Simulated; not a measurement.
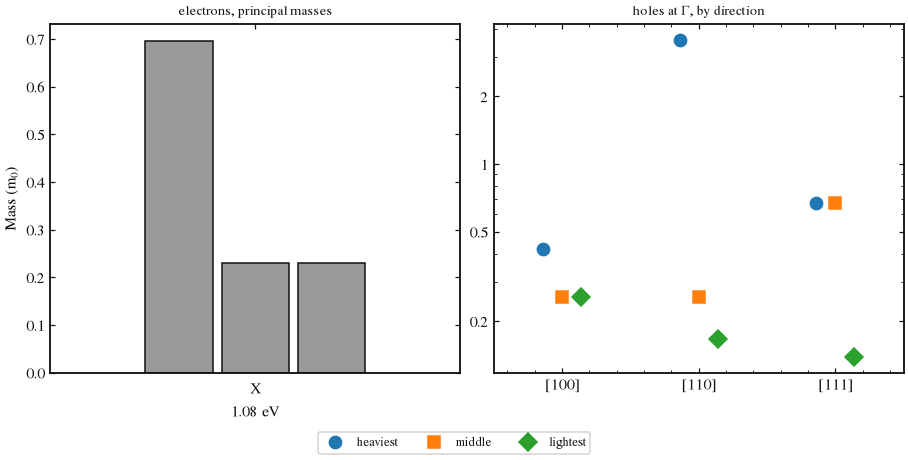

Effective masses at the band extrema of antifluorite-type Be₂C, space group Fm-3m, 3 atoms in the primitive cell, in a cell relaxed beforehand (cubic a = 4.311 Å), in units of the free-electron mass, from finite differences of the levels. Left, the three principal masses of each conduction valley, with its energy above the valence top; right, the masses of the bands that meet at the valence top.

Level of theory: PBEsol, built-in PAW set, no spin polarisation, no spin-orbit coupling, 8×8×8 k mesh, 420 eV cutoff.

### What are the masses of the lowest valley?

It lies at X, 1.08 eV above the valence top, with one mass of 0.697 and two of 0.23. Its 3 equivalent valleys give a density-of-states mass N^(2/3) (m1 m2 m3)^(1/3) = 0.692, and averaged over them a conductivity mass 3/(1/m1 + 1/m2 + 1/m3) = 0.296.

### How do the hole masses depend on direction?

Along [100] 0.42, 0.257 and 0.257; along [110] 3.57, 0.257 and 0.167; along [111] 0.673, 0.673 and 0.139.

The PAW data sets were made with another functional. LDA, GGA and most meta-GGA functionals understate gaps. Without spin-orbit coupling the bands that meet at the top aren't the heavy and light holes of experiment. An understated gap makes light masses too light.

Time and hardware: the run behind this (3 atoms in its input) took 0.51 s on 2 threads of Arm Neoverse V1, with a peak memory of 0.22 GiB. Launch command: `dft run input.yaml --threads 2 --pin off --max-ram 6144MiB --backend cpu --events-out ev --progress --plain --runs-dir out`. The host was shared, so the time is rough. The program was a development build.
